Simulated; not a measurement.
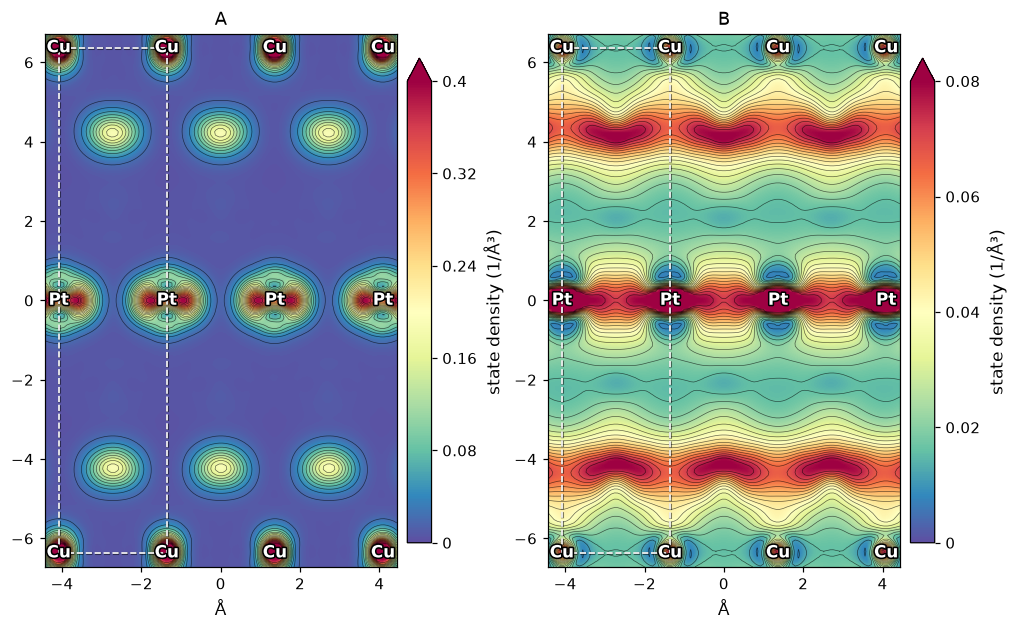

CuPt: densities of the states in two energy windows, on the (100) plane of the conventional cell.

Space group R-3m; the calculation finds a residual pressure of about 5 GPa at this fixed cell. Spin-orbit coupling, left out here, splits and shifts the levels of such heavy elements, by tenths of an eV up to several eV. The cell comes from a database of computed structures, not from a measurement.

All numbers below come from DFT PBE, scalar-relativistic, plane waves, PAW.

Core electrons are frozen (PAW), so the fields are smoothed inside the atomic spheres.

Match the panels to the energy ranges (zero at the Fermi level): −9.7 to −6.5 eV and −0.25 to +0.25 eV.

Answer. Panel A: −0.25 to +0.25 eV, the states at the Fermi level, mainly Pt 5d (70 %), Cu 3d (15 %) and Cu 4s (10 %).
Panel B: −9.7 to −6.5 eV, the lower third of the occupied valence band, mainly Pt 6s (45 %), Pt 5d (30 %) and Cu 4s (20 %).
The characters are Löwdin shares on a minimal set of atomic orbitals.

Run time: 41 s on 1 thread of Arm Neoverse N1, on a shared host, peak memory 0.67 GiB.
